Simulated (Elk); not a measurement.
**InP: 7 runs along one coordinate**

System: InP (P6₃mc, 4 atoms in the cell).
Method: Kohn-Sham DFT of a periodic cell, PBEsol, APW+lo converged, no spin polarisation (Elk 11.2.3 (patched build)).

The 7 runs differ only in the geometry, by an even scaling of the cell at fixed fractional positions. The structure derives from a Materials Project entry.

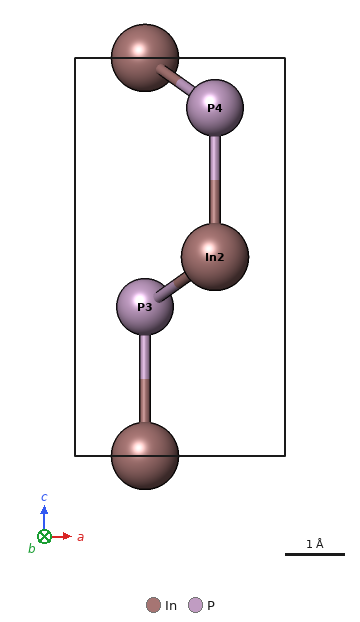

Figure 1. The structure of run 4 (ball-and-stick view of the cell of the calculation, along the b axis; atoms are numbered from 1 in the order of the input). An atom can appear more than once, as a periodic image.

## Input of run 4
```
tasks
  0

xctype
  22

rgkmax
  10.0

gmaxvr
  20.0

lmaxapw
  10

lmaxo
  10

nrmtscf
  1.5

nxlo
  2

lorbcnd
  .true.

nempty
  8

epspot
  1e-06

epsengy
  1e-05

maxscl
  120

stype
  3

swidth
  0.001837466

tforce
  .true.

sppath
  './'

avec
  7.87658759187 0.00000000000 0.00000000000
  -3.93829379584 6.82132494961 0.00000000000
  0.00000000000 0.00000000000 12.92570792746

atoms
  2
  'In.in'
  2
  0.3333333333 0.6666666667 0.0001962500   0.000 0.000 0.000
  0.6666666667 0.3333333333 0.5001962500   0.000 0.000 0.000
  'P.in'
  2
  0.3333333333 0.6666666667 0.3748047500   0.000 0.000 0.000
  0.6666666667 0.3333333333 0.8748047500   0.000 0.000 0.000

ngridk
  7 7 4
```

Command:
```bash
OMP_NUM_THREADS=8 elk
```

Run 3 has the same physical settings and fractional positions; its lattice vectors (Å) are:
```
   4.140136    0.000000    0.000000
  -2.070068    3.585463    0.000000
   0.000000    0.000000    6.794083
```

## Results, with one run withheld

```csv
run,volume per atom (Å³),"free energy per atom, from the lowest run given (meV)",gap on the mesh (eV)
1,24.184,11.93,0.90
2,24.699,3.07,0.78
3,25.213,?,?
4,25.728,0.00,0.56
5,26.242,4.74,0.45
6,26.757,13.06,0.34
7,27.272,24.56,0.24
```

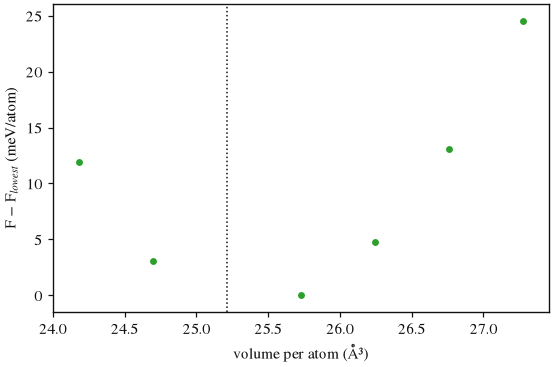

Figure 2. Free energy per atom of the runs given; the dotted line marks run 3.

Fit the runs given and predict run 3.

A cubic polynomial in V^(−2/3) (the Birch–Murnaghan form), fitted to the 6 runs given, misses them by at most 0.01 meV per atom. With x = V^(−2/3) − 0.11460 Å⁻², it reads F = 0.28788 − 2088.8 x + 8.7549e+05 x² + 2.8607e+06 x³ (meV per atom). At run 3 it gives −0.72 meV per atom, and the run itself gives −0.71. The fit has its minimum at 25.381 Å³ per atom, where V d²F/dV² gives 66.6 GPa. Cell shape and fractional positions are held, so this is the stiffness under even scaling; the relaxed bulk modulus wasn't computed. The gap on the mesh goes, without turning, from 0.90 eV in run 1 to 0.24 eV in run 7; run 3 has 0.67 eV. These are gaps of this functional on this mesh, which can miss the band edges; they aren't the measured gap.

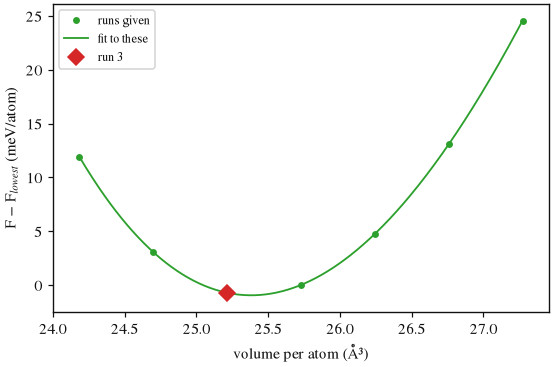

Figure 3. The fit and the withheld run.

## End of the output (run 3)
```
[...]

┌──────────────────────────────┐
│ Self-consistent loop stopped │
└──────────────────────────────┘

Warning : core states of species 1 leak from the muffin-tin :   0.3041627569E-03

Warning : core states of species 2 leak from the muffin-tin :   0.6726031012E-03

Wrote STATE.OUT

Warning : forces can be off the total's slope at a low rgkmax or by a GGA

Forces :
 species :    1 (In)
  atom :    1
   Hellmann-Feynman          :     0.00000000    0.00000000    0.02275013
   IBS                       :    -0.00000000   -0.00000000   -0.02271309
   total force               :     0.00000000   -0.00000000    0.00003704
   total magnitude           :     0.00003704
  atom :    2
   Hellmann-Feynman          :    -0.00000000    0.00000000    0.02275013
   IBS                       :     0.00000000   -0.00000000   -0.02271309
   total force               :    -0.00000000    0.00000000    0.00003704
   total magnitude           :     0.00003704
 species :    2 (P)
  atom :    1
   Hellmann-Feynman          :     0.00000000    0.00000000   -0.00556322
   IBS                       :    -0.00000000   -0.00000000    0.00552618
   total force               :    -0.00000000    0.00000000   -0.00003704
   total magnitude           :     0.00003704
  atom :    2
   Hellmann-Feynman          :     0.00000000   -0.00000000   -0.00556322
   IBS                       :    -0.00000000    0.00000000    0.00552618
   total force               :    -0.00000000   -0.00000000   -0.00003704
   total magnitude           :     0.00003704
```

The program warns: core states of species 1 leak from the muffin-tin; core states of species 2 leak from the muffin-tin; forces can be off the total's slope: 2 to 8 per cent in diamond at rgkmax 7 and under, 4e-4 Ha/bohr in iron by PBE: check them with a larger rgkmax.

Run times: 7 timed runs behind this (PBEsol equation of state; inputs of 4 atoms) took 9.7 to 13 min of wall time each (median 10 min), on 8 threads of Intel Xeon at 2.5 GHz (Skylake/Cascade Lake). The hosts were shared with other jobs, which can slow a run.
